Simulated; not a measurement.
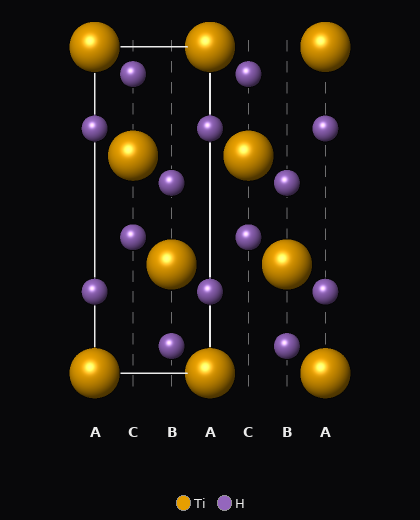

The picture looks along a close-packed row of the hexagonal mesh; [111] points upwards. The dashed lines mark the three columns A (0, 0), B (1/3, 2/3) and C (2/3, 1/3). The box is the hexagonal cell of the face-centred cubic lattice. The sequence starts with the first layer at or above the cell's origin.

System TiH₂; source of the atomic positions: a calculation's input that goes back to an entry of the Crystallography Open Database (an earlier step may have relaxed or displaced it).

Read off the stacking sequence over one period.

Answer. Ti(A) – H(B) – H(A) – Ti(B) – H(C) – H(B) – Ti(C) – H(A) – H(C) (nine layers in 7.66 Å).

Heights of the layers:

```json
{"layer": "1", "atoms (column)": "Ti(A)", "height (Å)": "0.00", "to next (Å)": "0.64"}
{"layer": "2", "atoms (column)": "H(B)", "height (Å)": "0.64", "to next (Å)": "1.28"}
{"layer": "3", "atoms (column)": "H(A)", "height (Å)": "1.92", "to next (Å)": "0.64"}
{"layer": "4", "atoms (column)": "Ti(B)", "height (Å)": "2.55", "to next (Å)": "0.64"}
{"layer": "5", "atoms (column)": "H(C)", "height (Å)": "3.19", "to next (Å)": "1.28"}
{"layer": "6", "atoms (column)": "H(B)", "height (Å)": "4.47", "to next (Å)": "0.64"}
{"layer": "7", "atoms (column)": "Ti(C)", "height (Å)": "5.11", "to next (Å)": "0.64"}
{"layer": "8", "atoms (column)": "H(A)", "height (Å)": "5.75", "to next (Å)": "1.28"}
{"layer": "9", "atoms (column)": "H(C)", "height (Å)": "7.02", "to next (Å)": "0.64"}
```

A run of the PBE single point behind this (3 atoms in its input) took 21 s (wall time) on one thread of Arm Neoverse V1. Launch command: `dft run input.yaml --threads 1 --pin off --max-ram 2560MiB --backend cpu --events-out ev --progress --plain --runs-dir out`. The host was shared, so the time is rough. The program was a development build.
